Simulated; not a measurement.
```yaml
crystal:
  lattice:
    - [5.57880, 0.00000, 0.00000]
    - [0.00000, 5.57880, 0.00000]
    - [0.00000, 0.00000, 5.57880]
  atoms:
    - { symbol: Nd, position: [0.00000, 0.00000, 0.00000] }
    - { symbol: Nd, position: [0.50000, 0.50000, 0.00000] }
    - { symbol: Nd, position: [0.50000, 0.00000, 0.50000] }
    - { symbol: Nd, position: [0.00000, 0.50000, 0.50000] }
    - { symbol: H, position: [0.75000, 0.25000, 0.25000] }
    - { symbol: H, position: [0.25000, 0.75000, 0.25000] }
    - { symbol: H, position: [0.25000, 0.25000, 0.75000] }
    - { symbol: H, position: [0.75000, 0.75000, 0.75000] }
    - { symbol: H, position: [0.25000, 0.25000, 0.25000] }
    - { symbol: H, position: [0.75000, 0.75000, 0.25000] }
    - { symbol: H, position: [0.75000, 0.25000, 0.75000] }
    - { symbol: H, position: [0.25000, 0.75000, 0.75000] }
```

Space group Fm-3m; the SCF solution may not be the lowest one; no Hubbard U on the f states and no spin–orbit coupling; spin-polarised.

Computed with an electronic-structure code, Kohn-Sham DFT of a periodic cell, RPBE, built-in PAW.

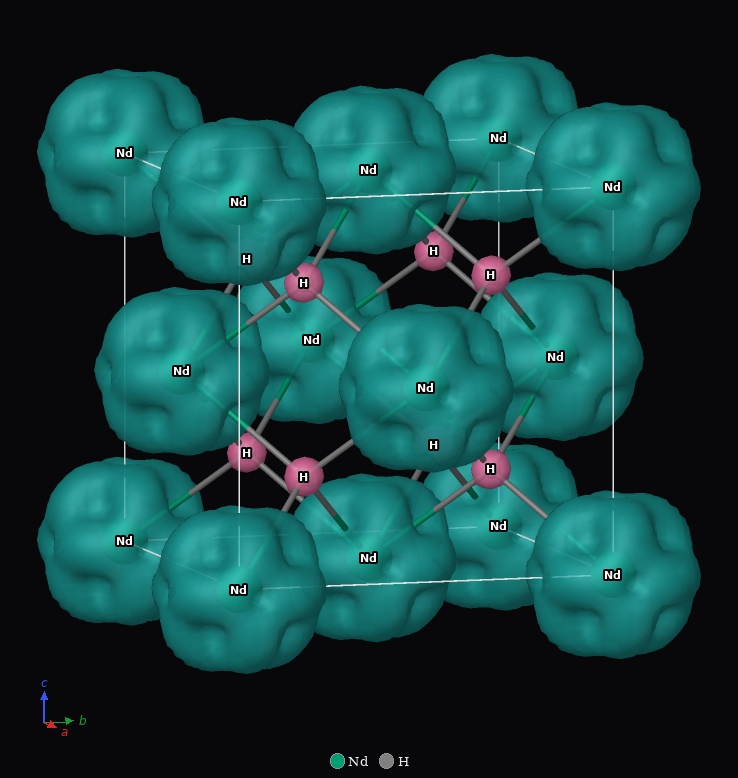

NdH2. Isosurfaces of the magnetisation density (up minus down) at +0.04 (teal) and −0.04 e/Å³ (pink), seen slightly off an axis. Sticks mark near contacts.

**Describe the spin distribution.**

The largest spin moments sit on Nd: +3.2 μB (×4) in one cell of 12 atoms: parallel main moments, as the calculation's own cell holds one site of this kind. The cell of the calculation (3 atoms) carries 3.8 μB of net spin moment.

The RPBE cell relaxation behind this (3 atoms in its input) took 6.3 s of wall time on 2 threads of AMD EPYC 7R43 (Zen 3), with a peak memory of 0.4 GiB. Command: `dft run input.yaml --threads 2 --pin off --max-ram 5632MiB --backend cpu --events-out ev --progress --plain --runs-dir out`. The host was shared with other jobs. The program was a development build.
